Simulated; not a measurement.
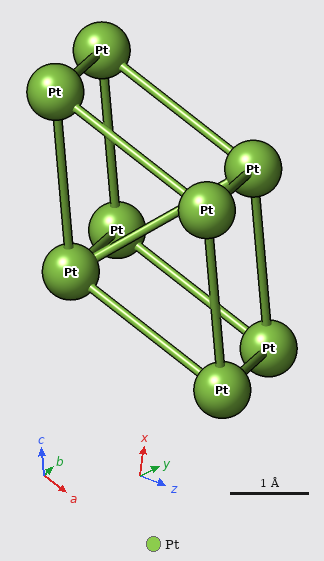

A scan of solid Pt (Im-3m): the cell is strained along x and oppositely along y, with the atoms kept at their fractional coordinates. x, y and z are the Cartesian axes of the input. The picture shows the reference cell. The picture is a ball-and-stick view of the cell of the calculation, seen slightly off an axis.

The calculation used an electronic-structure code, DFT r2SCAN, scalar-relativistic, plane waves, PAW. (plane-wave cutoff 500 eV; k-point mesh 26 × 26 × 26; occupations gaussian; smearing width 0.15 eV; no spin polarisation). Energies (free energies at the smearing named) are counted from the relaxed crystal.

```
CELL_PARAMETERS angstrom
-1.56949 1.56949 1.56949
1.56949 -1.56949 1.56949
1.56949 1.56949 -1.56949
ATOMIC_POSITIONS crystal
Pt 0.00000 0.00000 0.00000
```

Question: What energies does the calculation give (the strain: −0.100, −0.050, 0.000, 0.025, 0.075)?

Answer:
```tsv
strain	energy change (meV/atom)
−0.100	−67.1
−0.050	−19.9
0.000	0.0
0.025	−5.3
0.075	−42.1
```

The lowest computed point lies at the strain −0.10 (−67.1 meV/atom). A local maximum lies at 0.00 (0.0 meV/atom). The energy is still falling at the end of the range, so the minimum along this coordinate lies there or beyond. The end points stand at −67.1 meV/atom (−0.10) and −42.1 meV/atom (0.075). The distortion takes the space group from Im-3m to Immm. At the strain −0.10 the cell of the drawing goes a 2.718 → 2.727 Å, b 2.718 → 2.727 Å, c 2.718 → 2.727 Å, α 109.5° → 117.6°, β 109.5° → 101.5°, γ 109.5° → 109.7°.

As a plot:

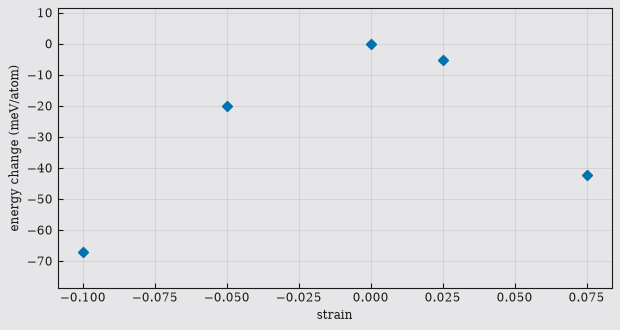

Cost: 5 of the runs behind this (r2SCAN single point) took 8.5 to 44 s of wall time each (median 33 s), on one thread of Intel Xeon Platinum 8488C (Sapphire Rapids). Launch command: `dft run input.yaml --threads 1 --pin off --max-ram 2560MiB --backend cpu --events-out ev --progress --plain --runs-dir out`. The hosts were shared with other jobs. The program was a development build.
